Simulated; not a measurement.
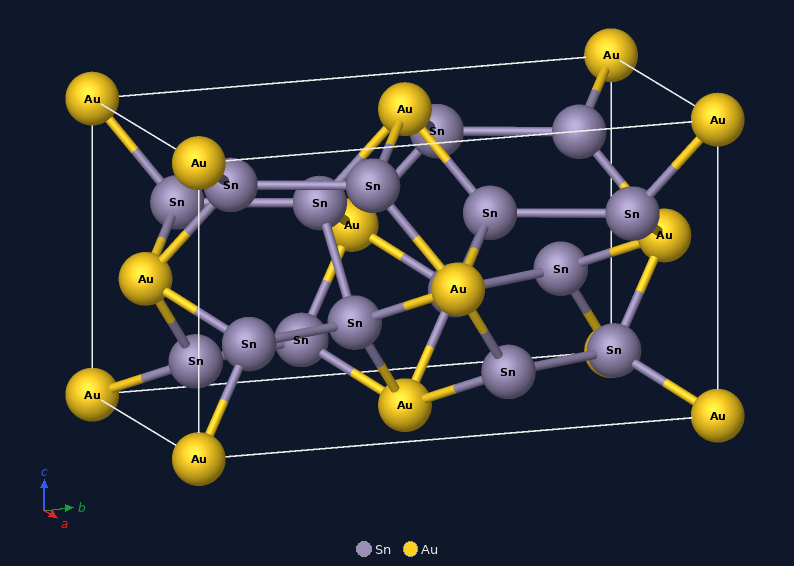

View slightly off an axis, drawn as a ball-and-stick model. Lines trace the edges of the conventional unit cell.

Size of the cell: a = 6.518 Å, b = 11.804 Å, c = 6.478 Å, α = 90.00°, β = 90.00°, γ = 90.00°.

The composition is Sn4Au.

**Identify the Bravais lattice.**

Base-centred orthorhombic.

**Determine the space group.**

Ccce (No. 68), with Sn on 16i and Au on 4a.

**What surrounds each Sn atom?**

Each Sn has two Sn and two Au in a distorted tetrahedral arrangement (about 3.0 Å to Sn, 2.9 Å to Au).

**Does the bonding give isolated units, chains, sheets or a framework?**

The bonds build a three-dimensional framework.

The cell started as a structure listed in the Materials Project. The picture shows the end point of a geometry optimisation with the program, DFT PBEsol, scalar-relativistic, plane waves, PAW.

The PBEsol cell relaxation behind this (10 atoms in its input) needed 3.7 min of wall time on 2 threads of Intel Xeon Platinum 8259CL (Skylake/Cascade Lake), with a peak memory of 1.2 GiB. The host was shared, so the time is rough. The program was a development build.
